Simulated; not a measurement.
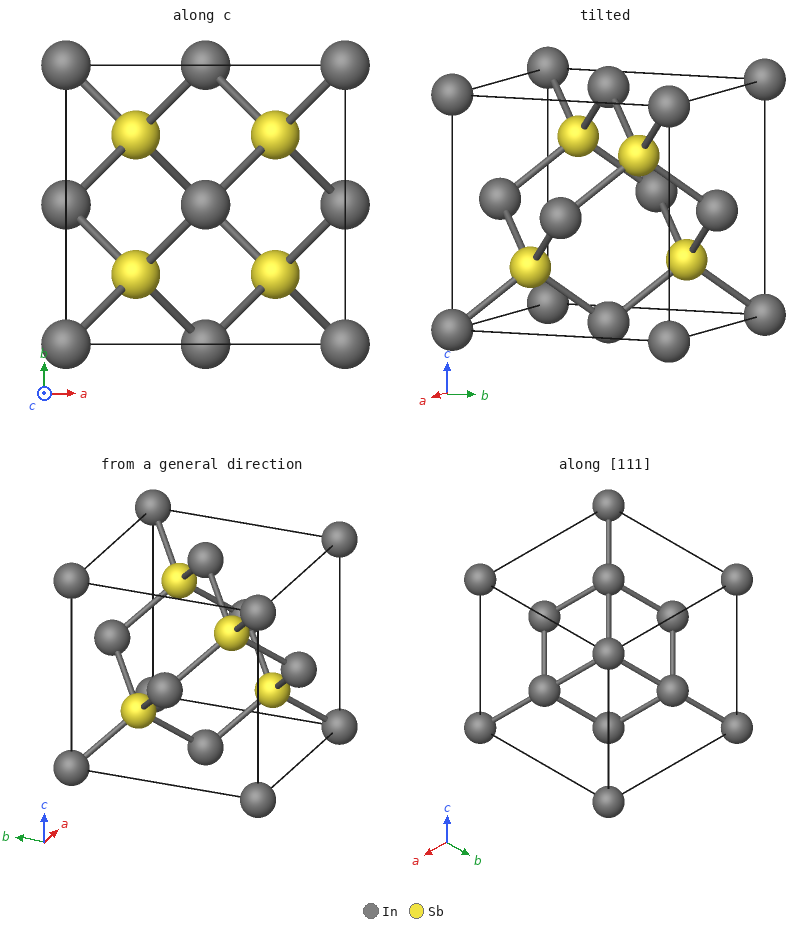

The crystal in a ball-and-stick representation, seen along the c axis, slightly off an axis, from a general direction and along [111]. Lines trace the edges of the conventional unit cell.

Cell constants: a = 6.64 Å, b = 6.64 Å, c = 6.64 Å, α = 90.00°, β = 90.00°, γ = 90.00°.

**Find the formula by counting the atoms in the cell.**

InSb. The cell holds 4 In, 4 Sb, counting shared atoms by their share.

**Which of the 230 space groups is it?**

F-43m (No. 216), with In on 4a and Sb on 4d.

**What is the coordination of Sb?**

Four In in a tetrahedral arrangement at about 2.9 Å.

**What kind of network do the bonds form?**

The bonds build a three-dimensional framework.

The structure comes from a structure as deposited in the Crystallography Open Database. Earlier steps of the study may have refined or changed the cell and positions. It went into a calculation with the program.

Timing: a run of the PBE phonon calculation behind this took 39 s (wall time) on one thread of Intel Xeon 6975P-C (Granite Rapids), with a peak memory of 1 GiB. The host was shared, and the program was a development build.
